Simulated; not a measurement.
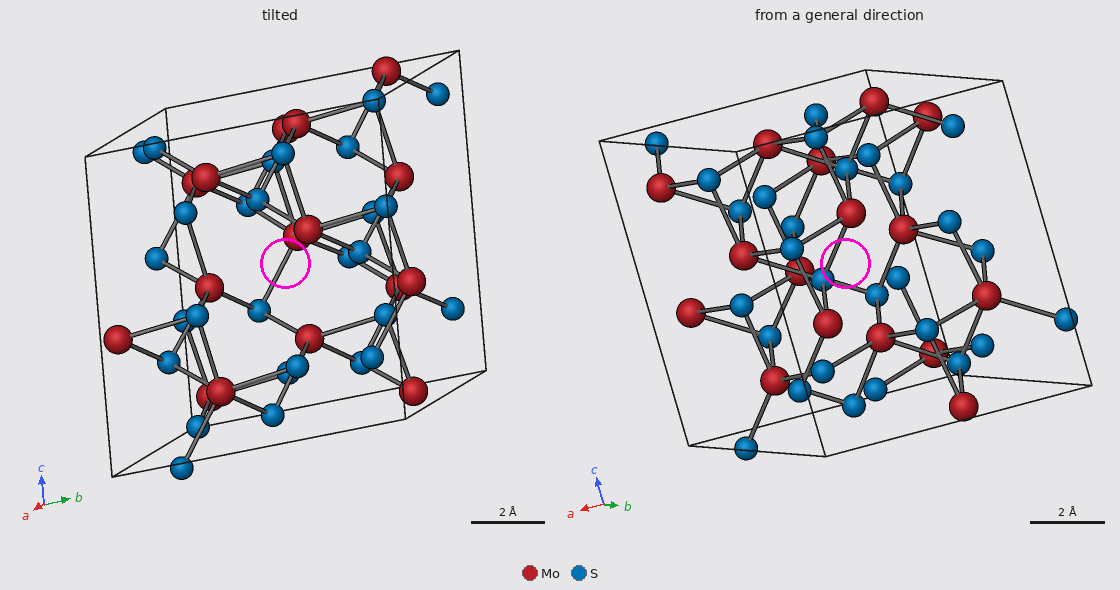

The figure gives a ball-and-stick picture of the atoms, viewed slightly off an axis and from a general direction. Lines trace the edges of the supercell. The host is MoS2, in a cell of 39 sites, and the cell is neutral. A ring marks the defect's site.

**What imperfection does the supercell contain?**

A sulfur vacancy. Around the empty site lie three Mo at about 2.4 Å.

The atoms were relaxed in the host's cell with the program, DFT PBE, scalar-relativistic, plane waves, PAW.

The PBE relaxation behind this (38 atoms in its input) took 51 s on 4 threads of Intel Xeon 6975P-C (Granite Rapids), with a peak memory of 2 GiB. The machine was shared, so the time is rough. The program was a development build.
